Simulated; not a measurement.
Ti3HSe3: several calculations on one system

## 1. Relaxation

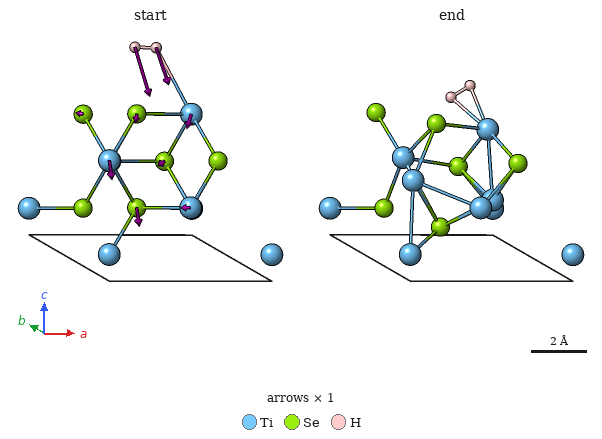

The structure of a slab of composition Ti₃HSe₃ before (left) and after (right) a constrained relaxation, at one scale. The purple arrows give the displacements, at their true length.

Style: ball-and-stick. Shown: the cell of the calculation, outlined in the plane, without the vacuum, slightly off an axis.

It is H2 on TiSe(111), set down by a guess. The run prepares the start of a later molecular dynamics calculation, from a guessed geometry. 2 atoms are held fixed.

These are results of DFT LDA, scalar-relativistic, plane waves, PAW, not measurements.

The input:
```yaml
crystal:
  lattice:
    - [5.939441, 0.0, 0.0]
    - [-2.969721, 6.979032, 0.0]
    - [0.0, 0.0, 16.570559]
  atoms:
    - { symbol: Ti, position: [0.0, 0.0, 0.060348] }
    - { symbol: Ti, position: [0.765089, 0.5301779, 0.1104978] }
    - { symbol: Se, position: [0.2158778, 0.765089, 0.0854229] }
    - { symbol: Se, position: [0.3143001, 0.2952669, 0.1355727] }
    - { symbol: Ti, position: [0.5301779, 0.0603559, 0.1606477] }
    - { symbol: Ti, position: [0.2952669, 0.5905338, 0.2107975] }
    - { symbol: Se, position: [0.7460558, 0.8254448, 0.1857226] }
    - { symbol: Se, position: [0.8444781, 0.3556228, 0.2358724] }
    - { symbol: Ti, position: [0.0603559, 0.1207117, 0.2609473] }
    - { symbol: Ti, position: [0.8254448, 0.6508897, 0.3110972] }
    - { symbol: Se, position: [0.2762337, 0.8858007, 0.2860222] }
    - { symbol: Se, position: [0.374656, 0.4159786, 0.3361721] }
    - { symbol: H, position: [0.5405532, 0.7760453, 0.4496263] }
    - { symbol: H, position: [0.6666974, 0.7666187, 0.4496263] }
basis:
  ecutwfc: 420.0
kpoints:
  mp_grid: { grid: [2, 2, 1] }
hamiltonian:
  xc: lda
scf:
  occupations: { method: fermi_dirac, width: 0.05 }
  lower_state_search: "off"
relax:
  f_tol: 0.08
  max_steps: 25
  adjacent_minimum: "off"
  constraints: [{ sites: [0, 2] }]
```

Command:
```bash
dft run input.yaml --threads 2 --pin off --max-ram 5120MiB --backend cpu --events-out ev --progress --plain --runs-dir out
```

### Summarise the run.

After 15 accepted moves (16 points after the start) the energy has fallen by 2.894 eV per cell of the calculation. Largest force component left free by the constraints: 2.2 eV/Å at the start, 0.052 eV/Å at the end. 1 step only repeated the SCF at the same geometry. The largest move is that of H13, 2.01 Å at 17° to the normal (−c side). By element the largest moves are H 2.01 Å, Ti 0.81 Å, Se 0.77 Å. The cell doesn't change. Some distances before and after: Ti10–H13 3.208 → 1.973 Å, Ti2–Ti10 3.429 → 2.589 Å, Ti10–H14 2.753 → 1.953 Å, Ti5–Ti9 3.429 → 2.692 Å. New near contacts form: Ti1–Ti9 (3.43 → 2.73 Å), Ti2–Ti10 (3.43 → 2.59 Å), Ti5–Ti9 (3.43 → 2.69 Å). Bond angles that change, for instance: Se8–Ti9–Se11 180.0° → 142.8°, Se3–Ti2–Se4 180.0° → 151.0°, Se4–Ti5–Se7 180.0° → 154.1°. The run took 86 s on 2 threads of Arm Neoverse V2 (shared host), peak memory 1.1 GiB.

Limits of the set-up: the k-point mesh may be coarse for a cell with partly filled bands; the periodic images lie only 5.9 Å apart, so the values are limited by the cell's size.

## 2. Dynamics

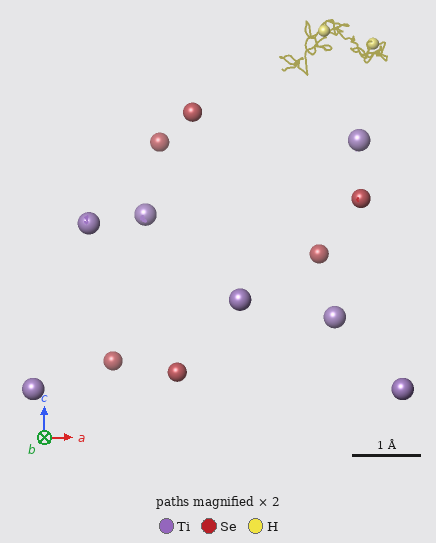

A Born-Oppenheimer molecular dynamics run of H2 on TiSe(111) (14 atoms in the cell), 100 fs long. It starts from the last geometry of an earlier run, with fresh velocities. Lines trace each atom's path, in the colour of its element; spheres stand at the starting positions. The excursions are magnified 2 times. Fixed atoms have no trace. Seen along the b axis in the simulation cell, with the vacuum cut short.

Method: DFT LDA, scalar-relativistic, plane waves, PAW. Run with plane-wave cutoff 420 eV; k-point mesh 2 × 2 × 1; Fermi-Dirac smearing 0.05 eV; 2 atoms held fixed; Langevin thermostat (NVT); set temperature 750 K; time step 0.5 fs; friction 1 per fs.

> Describe the motion.

In the second half of the run the atoms are, in the root-mean-square, this far from where they began (common drift taken out): H 0.36 Å, Ti 0.08 Å, Se 0.05 Å. The run lasts only 100 fs, too short to tell vibration from diffusion. The friction is so strong that the slow modes are overdamped, and the motion no longer resembles free dynamics.

Limits of the set-up: the periodic images lie only 5.9 Å apart, so the values are limited by the cell's size.

The run took 18 min on 2 threads of Arm Neoverse V2, with other jobs on the host, peak memory 1.2 GiB.

## 3. Energy conservation

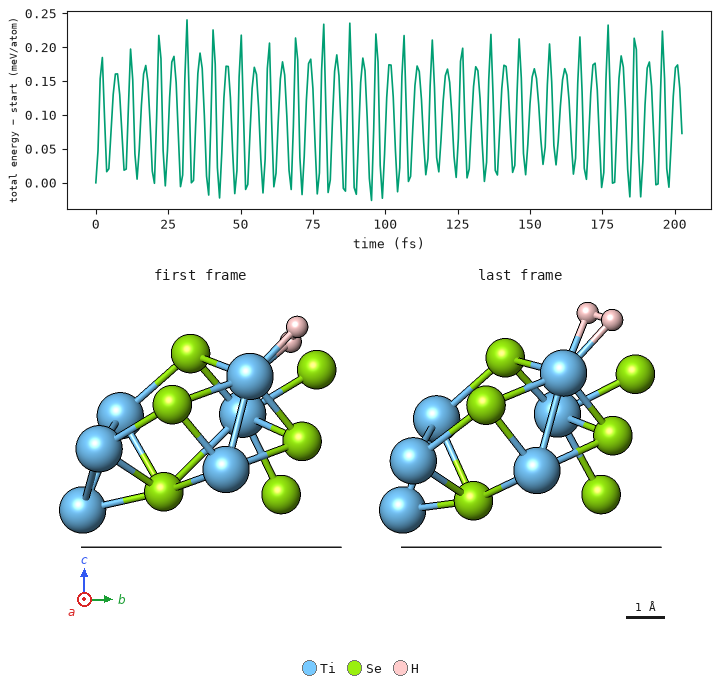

First-principles dynamics of H2 on TiSe(111) (14 atoms in the cell), 202 fs long. Style: ball-and-stick. Shown: the simulation cell, with the vacuum cut short, along the a axis. Bonds to atoms that aren't drawn are left out.

Theory: DFT LDA, scalar-relativistic, plane waves, PAW. Set-up: plane-wave cutoff 420 eV; k-point mesh 2 × 2 × 1; Fermi-Dirac smearing 0.05 eV; 2 atoms held fixed; constant energy (NVE); velocities drawn for 1000 K; time step 0.75 fs.

Question: Is this trajectory numerically sound?

Answer: The total energy stays between −0.026 and 0.24 meV per atom of its start. A straight-line fit has a slope that amounts to +0.0077 meV per atom over 202 fs (under 0.1 % of the mean kinetic energy), and the ripple about it is 0.4 % of the kinetic energy's fluctuation. With a drift under 2 % and a ripple under 7 %, the integration is accurate. Over the second half the temperature averages 426 K (spread ±93 K). The first frame carries almost no forces, so kinetic energy first flows into potential energy: the temperature drops from 1000 to 467 K within 28 fs, and without a thermostat its mean stays below the start. The potential energy still changes at the end, so equilibrium isn't shown. The potential energy in the second half lies on average 63.7 meV per atom above the first frame.

Limits of the set-up: the periodic images lie only 5.9 Å apart, so the values are limited by the cell's size.

Cost: 22 min on 2 threads of Arm Neoverse V2, with other jobs on the host, peak memory 1.3 GiB.
